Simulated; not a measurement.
# TiNCl: what the fields show

The calculation's input:

```
crystal:
  lattice:
    - [3.254071236, 0.0, 0.0]
    - [0.0, 3.9218635646, 0.0]
    - [0.0, 0.0, 7.8004087516]
  atoms:
    - { symbol: Ti, position: [0.5, 0.0, 0.0991040228] }
    - { symbol: Ti, position: [0.0, 0.5, 0.9008959772] }
    - { symbol: "N", position: [0.0, 0.0, 0.9521183847] }
    - { symbol: "N", position: [0.5, 0.5, 0.0478816153] }
    - { symbol: Cl, position: [0.5, 0.5, 0.666453339] }
    - { symbol: Cl, position: [0.0, 0.0, 0.333546661] }
kpoints:
  mp_grid: { grid: [8, 6, 4] }
  band_path:
    path:
      - [0.0, 0.0, 0.0]
      - [0.5, 0.0, 0.0]
      - [0.5, 0.5, 0.0]
      - [0.0, 0.5, 0.0]
      - [0.0, 0.0, 0.5]
      - [0.5, 0.0, 0.5]
      - [0.5, 0.5, 0.5]
      - [0.0, 0.5, 0.5]
    npoints: 1
hamiltonian:
  xc: lda
scf:
  occupations: { method: fixed }
  n_extra_bands: 5
output:
  forces: true
  stress: true
  eigenvalues: true
  write_density: true
  write_potential: true
  elf: true
  volumetric_format: npy
```

Run with:

```sh
dft run input.yaml --threads 2 --pin off --max-ram 29491MiB --backend cpu --events-out ev --progress --plain --runs-dir out
```

Below, planes, directions and counts refer to the conventional cell (a = 3.25 Å, b = 3.92 Å, c = 7.80 Å, α = 90.00°, β = 90.00°, γ = 90.00°).

Space group Pmmn; a structure from a database of computed crystals, not necessarily the ambient phase; started from the database structure prototype, which need not be the ambient phase; not relaxed (largest force 0.3 eV/Å); computed pressure about −5 GPa in this cell; computed without spin polarisation.

Theory: DFT, LDA, plane waves, PAW.

The density is the valence pseudo-density of a PAW calculation; it isn't the true density close to the nuclei.

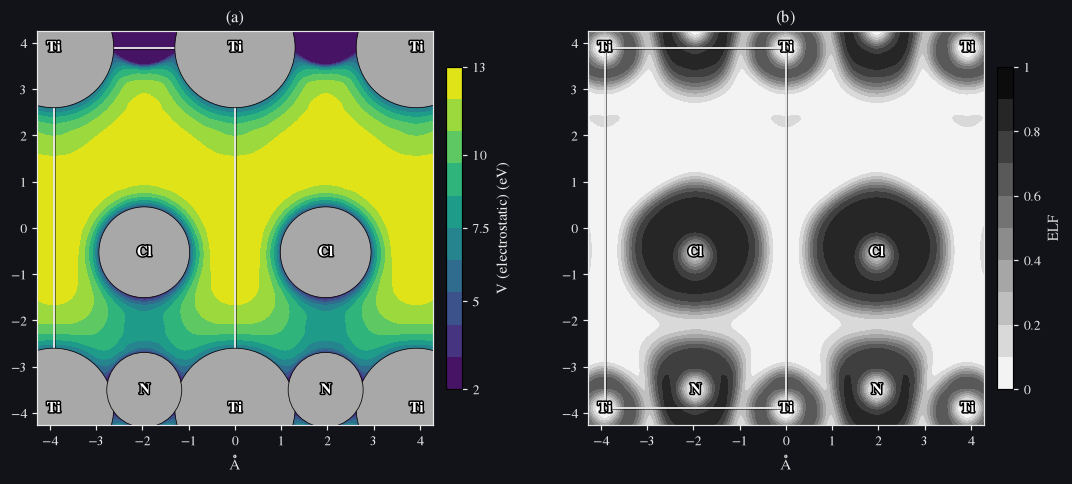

Figure 1. (a) electrostatic potential energy of an electron; (b) ELF on the (100) plane of the conventional cell. Grey discs cover the atomic cores in the potential map.

> What do the fields say about this system?

The plane passes through Ti, N and Cl nuclei.
Ti–N (2.00 Å): the ELF peaks at about 0.85 in the valence shell of N, 0.6 Å from its nucleus, and is about 0.30 at the midpoint (no localised pair shows between them).
The features right at Ti lie inside the PAW spheres, where the map follows smoothed inner orbitals and isn't to be read closely.
Outside the cores the potential energy rises away from the atoms and is highest about 2.0 Å from the nearest atoms; its zero is arbitrary.

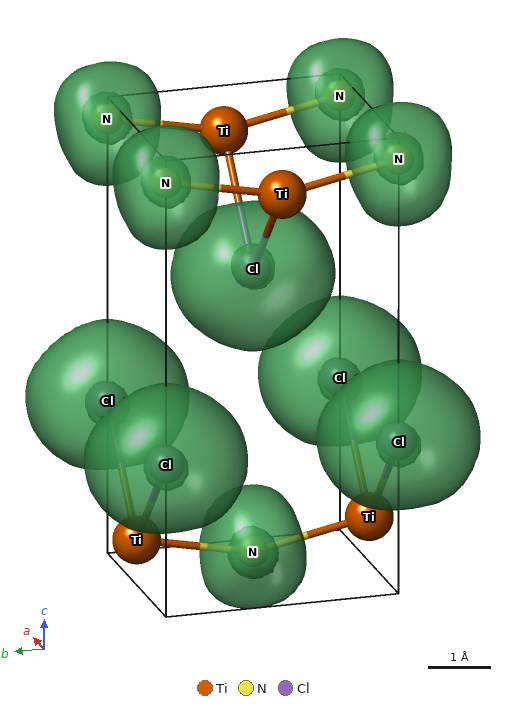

Figure 2. Isosurface of the ELF at 0.65 (green), seen at an oblique angle. Only the valence region is drawn (cores and ρ < 0.01 e/Å³ removed). Sticks mark near contacts.

> Where are the electrons localised?

The surface consists of two regions wrapped around Cl (the valence shell of each) and two regions wrapped around N (the valence shell of each), counted in one cell of 6 atoms. Any copies at cell faces, edges or corners count once. Profiles from the grid: Ti–N (1.99 Å): the ELF peaks at about 0.80 in the valence shell of N, 0.6 Å from its nucleus, and is about 0.30 at the midpoint (no localised pair shows between them). Ti–Cl (2.45 Å): the ELF peaks at about 0.85 in the valence shell of Cl, 0.8 Å from its nucleus, and is about 0.40 at the midpoint.

> Does the calculation make it a metal, or give it a gap?

It is gapped, with a Kohn–Sham gap of 0.52 eV on the k-point mesh, an upper bound to the gap of this method.

The LDA single point behind this (6 atoms in its input) took 4.7 s on 2 threads of AMD EPYC 7R13 (Zen 3), with a peak memory of 0.58 GiB. The host was shared with other jobs. The program was a development build.
